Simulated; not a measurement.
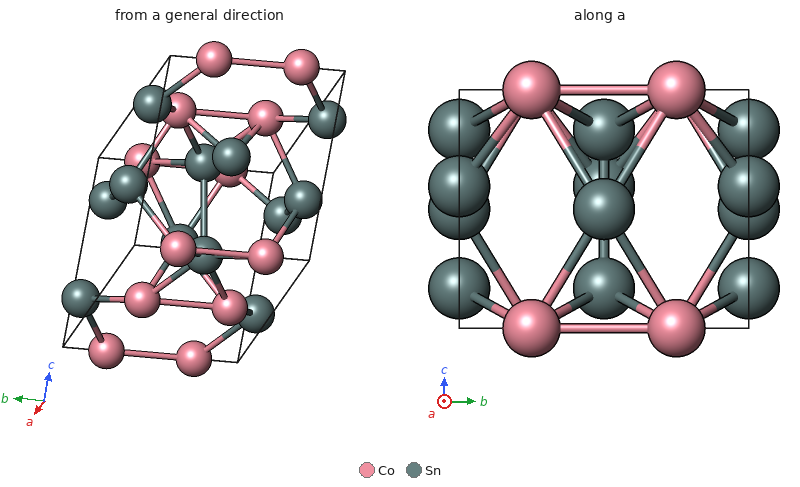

An orthographic ball-and-stick view of the structure, from a general direction and along the a axis. Atoms at the boundary of the conventional unit cell (the box) are drawn once for each face, edge or corner they touch.

Question: Determine the stoichiometry.

Answer: CoSn₂. The cell holds 4 Co, 8 Sn, counting shared atoms by their share.

Question: Give the crystal system and centring.

Answer: Base-centred monoclinic.

Question: Identify the space group.

Answer: Cm (No. 8).

Starting structure: a structure as deposited in the Crystallography Open Database. The cell was then strained or its atoms displaced on purpose. It went into a calculation with the program.

At this level of theory the run's own cell isn't at rest (compressed, at 6 GPa and force components up to 4.8 eV/Å), so its distances can differ from those at equilibrium, the more so the softer the solid.

Cost: the PBEsol single point behind this (6 atoms in its input) took 5.3 min on one thread of Arm Neoverse V2, with a peak memory of 1.8 GiB. The host was shared, so the time is rough. The program was a development build.
